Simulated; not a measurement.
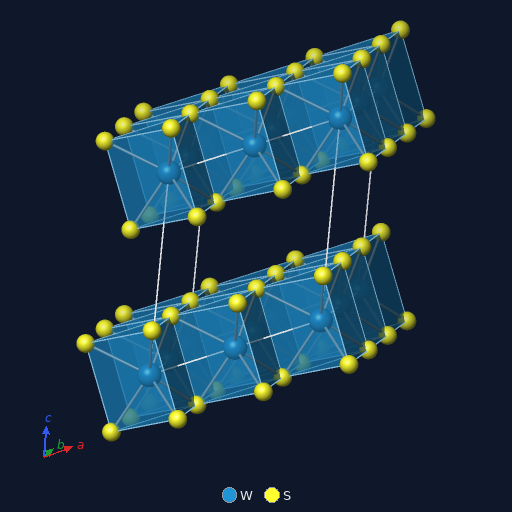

System: WS₂, space group R3m (No. 160). The picture shows the cell.

The given structure:
```yaml
crystal:
  lattice:
    - [3.15800, 5.46982, 0.00000]
    - [6.31600, 0.00000, 0.00000]
    - [3.15800, 1.82327, -6.16333]
  atoms:
    - { symbol: W, position: [0.00000, 0.00000, 0.00000] }
    - { symbol: W, position: [0.00000, 0.50000, 0.00000] }
    - { symbol: W, position: [0.50000, 0.00000, 0.00000] }
    - { symbol: W, position: [0.50000, 0.50000, 0.00000] }
    - { symbol: S, position: [0.75030, 0.75030, 0.74910] }
    - { symbol: S, position: [0.75030, 0.25030, 0.74910] }
    - { symbol: S, position: [0.25030, 0.75030, 0.74910] }
    - { symbol: S, position: [0.25030, 0.25030, 0.74910] }
    - { symbol: S, position: [0.58100, 0.58100, 0.25700] }
    - { symbol: S, position: [0.58100, 0.08100, 0.25700] }
    - { symbol: S, position: [0.08100, 0.58100, 0.25700] }
    - { symbol: S, position: [0.08100, 0.08100, 0.25700] }
```

Calculation: one atom of a crystal moved along a line, all else fixed, by plane-wave density functional theory with PAW datasets, free energies less that of the undisturbed cell; scalar-relativistic. Level: PBEsol, no spin polarisation.

- wave cutoff: 420 eV
- k mesh: 6×6×6
- occupations: Gaussian
- smearing width: 0.05 eV
- k shift: (0, 0, 0) (mesh steps)
- start: as given
- moved atom: 5
- direction: (0, 0.7626, −0.6468) (Cartesian unit vector)

Describe the result: the energy change and force along the direction (sum over moved atoms) against displacement. The displacement takes the values −0.20, −0.16, −0.12, −0.08, −0.04, 0.00, 0.08, 0.12, 0.16, 0.20 Å.

The energy rises on both sides of the starting structure, which is therefore the lowest of these points. The energy change is 0.2131 eV/cell at displacement −0.20 Å and 0.3938 eV/cell at 0.20 Å; the lowest computed point is at displacement 0.00 Å (0.0000 eV/cell). The force along the direction (sum over moved atoms) falls from 2.08 eV/Å at displacement −0.20 Å to −4.22 eV/Å at 0.20 Å, and changes sign near −0.01 Å. The harmonic force constant k (E = k x²/2 near the start) is 14.6 eV/Å².

```json
{"displacement (Å)": "-0.20", "energy change (eV/cell)": "0.2131", "force along the direction (sum over moved atoms) (eV/Å)": "2.08"}
{"displacement (Å)": "-0.16", "energy change (eV/cell)": "0.1371", "force along the direction (sum over moved atoms) (eV/Å)": "1.72"}
{"displacement (Å)": "-0.12", "energy change (eV/cell)": "0.0759", "force along the direction (sum over moved atoms) (eV/Å)": "1.33"}
{"displacement (Å)": "-0.08", "energy change (eV/cell)": "0.0313", "force along the direction (sum over moved atoms) (eV/Å)": "0.89"}
{"displacement (Å)": "-0.04", "energy change (eV/cell)": "0.0053", "force along the direction (sum over moved atoms) (eV/Å)": "0.40"}
{"displacement (Å)": "0.00", "energy change (eV/cell)": "0.0000", "force along the direction (sum over moved atoms) (eV/Å)": "-0.15"}
{"displacement (Å)": "0.08", "energy change (eV/cell)": "0.0628", "force along the direction (sum over moved atoms) (eV/Å)": "-1.48"}
{"displacement (Å)": "0.12", "energy change (eV/cell)": "0.1374", "force along the direction (sum over moved atoms) (eV/Å)": "-2.27"}
{"displacement (Å)": "0.16", "energy change (eV/cell)": "0.2462", "force along the direction (sum over moved atoms) (eV/Å)": "-3.18"}
{"displacement (Å)": "0.20", "energy change (eV/cell)": "0.3938", "force along the direction (sum over moved atoms) (eV/Å)": "-4.22"}
```

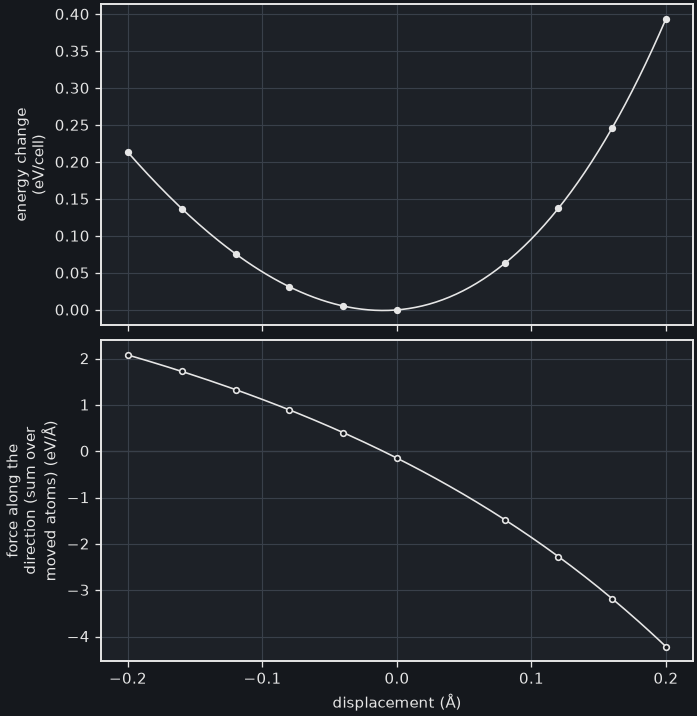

Note: reference crystal is not relaxed.

Timing: 10 of the runs behind this (PBEsol single point; inputs of 12 atoms) took 9.3 to 21 s of wall time each (median 17 s), on 2 threads of Intel Xeon 6975P-C (Granite Rapids). Launch command: `dft run input.yaml --threads 2 --pin off --max-ram 5120MiB --backend cpu --events-out ev --progress --plain --runs-dir out`. The hosts were shared with other jobs. The program was a development build.
